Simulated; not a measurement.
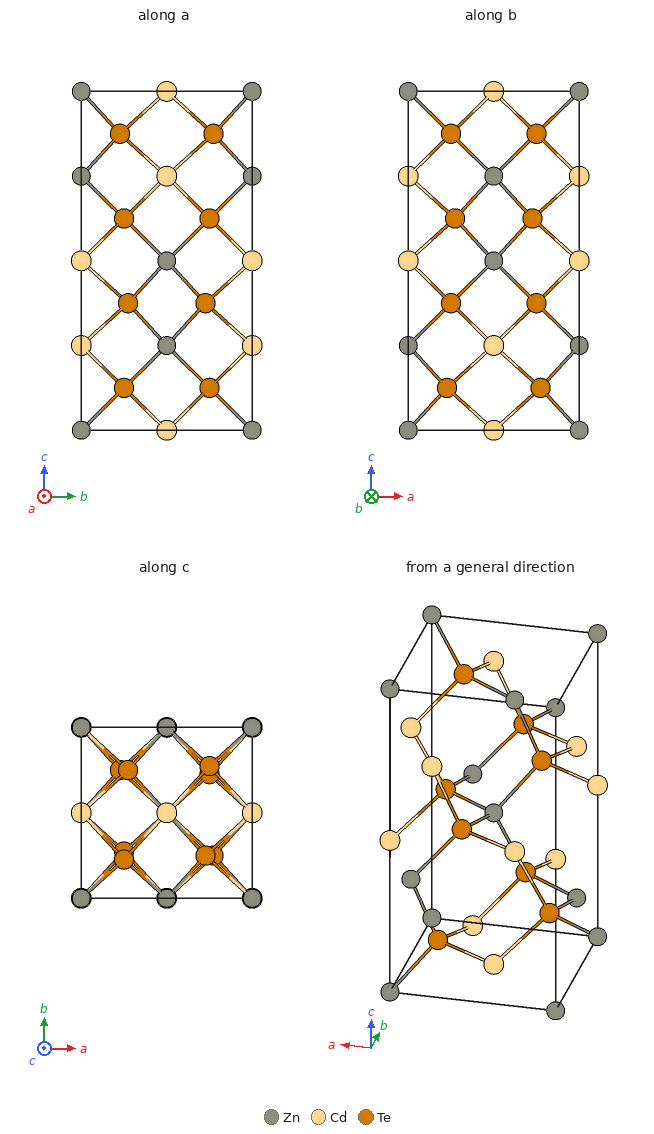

The image is a ball-and-stick drawing of a crystal, viewed along the a axis, along the b axis, along the c axis and from a general direction. The outline marks the conventional unit cell.

The cell is given by a = 6.41 Å, b = 6.41 Å, c = 12.71 Å, α = 90.00°, β = 90.00°, γ = 90.00°.

> What is the chemical formula?

ZnCdTe2. The cell holds 4 Zn, 4 Cd, 8 Te, counting shared atoms by their share.

> What lattice type does the structure have?

Body-centred tetragonal.

> Which space group does it belong to?

I-42d (No. 122), with Zn on 4a, Cd on 4b and Te on 8d.

> Identify the structure type.

Chalcopyrite.

> What is Zn bonded to?

Each Zn has four Te in a tetrahedral arrangement at about 2.7 Å.

> Is the bonded network molecular, chain-like, layered or three-dimensional?

The bonds build a three-dimensional framework.

The cell started as a structure listed in the Materials Project. Earlier steps of the study may have refined or changed the cell and positions. It was set up as input for a calculation with the program.

Time and hardware: the PBE elastic-constant run behind this (8 atoms in its input) was stopped at its time limit after 36 min of wall time on one thread of Intel Xeon 6975P-C (Granite Rapids), with a peak memory of 2 GiB. The host was shared, and the program was a development build.
